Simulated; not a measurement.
Gd

Input

```
crystal:
  lattice:
    - [0.0, -4.05, 4.05]
    - [4.05, 0.0, 0.0]
    - [2.025, 2.025, 6.075]
  atoms:
    - { symbol: Gd, position: [0.0, 0.0, 0.0], spin: 7.1 }
    - { symbol: Gd, position: [0.5, 0.5, 0.0], spin: -7.1 }
    - { symbol: Gd, position: [0.75, 0.25, 0.5], spin: 7.1 }
    - { symbol: Gd, position: [0.25, 0.75, 0.5], spin: -7.1 }
magnetization:
  spin_polarized: true
kpoints:
  mp_grid: { grid: [8, 8, 8] }
scf:
  occupations: { method: fermi_dirac, width: 0.025 }
  lower_state_search: "off"
hamiltonian:
  xc: lda
  pseudopotentials: { kind: paw }
output:
  eigenvalues: false
  eigenstates:
    nscf_kmesh: { grid: [8, 8, 8] }
    top_band: c87
    exchange_couplings: { magnetic: [{ species: Gd }] }
  write_density: true
  write_potential: true
  elf: true
  volumetric_format: npy
```

Launched as:

```sh
dft run input.yaml --threads 2 --pin off --max-ram 6144MiB --backend cpu --events-out ev --progress --plain --runs-dir out
```

Below, planes, directions and counts refer to the cell of the magnetic structure (a = 4.05 Å, b = 5.73 Å, c = 11.46 Å, α = 90.00°, β = 90.00°, γ = 90.00°).

Space group Im-3m (the run itself found Imma); spin-polarised.

Theory: DFT, LDA, PAW with the program's default frozen-core files, scalar-relativistic.

In a PAW calculation such maps are meaningful between the atoms, not at the nuclei.

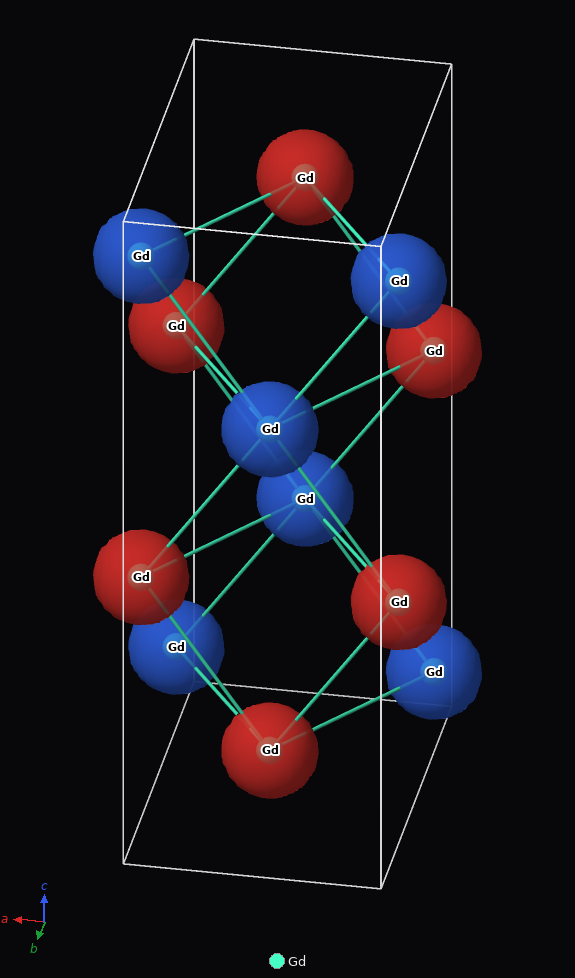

Figure 1. Isosurfaces of the spin density at +0.8 (blue) and −0.8 e/Å³ (red), seen at an oblique angle. Sticks mark near contacts.

> Describe the spin distribution.

The largest spin moments sit on Gd: +7.1 μB (×4) and −7.1 μB (×4) in one cell of 8 atoms: antiferromagnetic in this solution, which needn't be the ground state, with some nearest magnetic neighbours parallel and some opposed. The cell of the calculation (4 atoms) carries 0.0 μB of net spin moment.

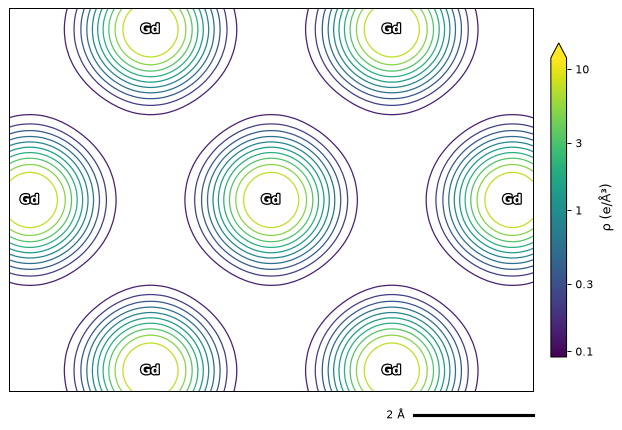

Figure 2. Valence electron density on the (001) plane of the cell of the magnetic structure.

> What does the map show?

The section cuts through Gd sites.
Gd–Gd (3.51 Å): ρ is about 0.1 e/Å³ halfway.
Between the atoms the lowest density in this plane is 0.09 e/Å³.

> Metal or insulator at this level of theory?

It is metallic or semimetallic at this level of theory: no gap opens.

The run behind this (4 atoms in its input) needed 25 min of wall time on 2 threads of Intel Xeon 6975P-C (Granite Rapids), with a peak memory of 3 GiB. The host was shared, so the time is rough. The program was a development build.
